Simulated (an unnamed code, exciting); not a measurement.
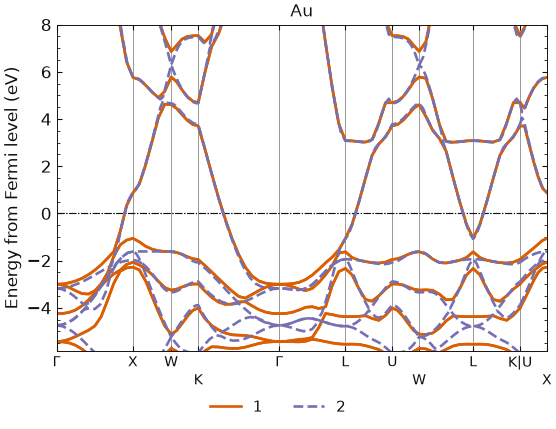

Band structures of fcc Au, space group Fm-3m, 1 atom in the primitive cell (cubic a = 4.070 Å), by two methods on the same cell. Each is counted from its own Fermi level.

Which curve is which? The methods: LDA (unnamed code), LDA+SOC (exciting).

1 is LDA+SOC (exciting); 2 is LDA (unnamed code). LDA+SOC (exciting) gives a metal and LDA (unnamed code) gives a metal. Spin-orbit coupling splits levels that are degenerate without it.

Settings. LDA+SOC (exciting): all-electron LAPW+lo, shipped species files, valence relativity iora*, spin-orbit coupling, no magnetisation, 8×8×8 k mesh, Fermi-Dirac smearing of 0.05 eV (exciting sodium). LDA (unnamed code): unnamed-code PAW, no spin polarisation, no spin-orbit coupling, 11×11×11 k mesh, 420 eV cutoff, Fermi-Dirac smearing of 0.05 eV (unnamed code).

The two runs differ in program as well. LDA (unnamed code): the PAW data sets were made with another functional.

Wall times: LDA band structure in the unnamed code, 0.95 s on 2 threads of Intel Xeon Platinum 8488C (Sapphire Rapids). The hosts were shared with other jobs. The unnamed code was a development build.
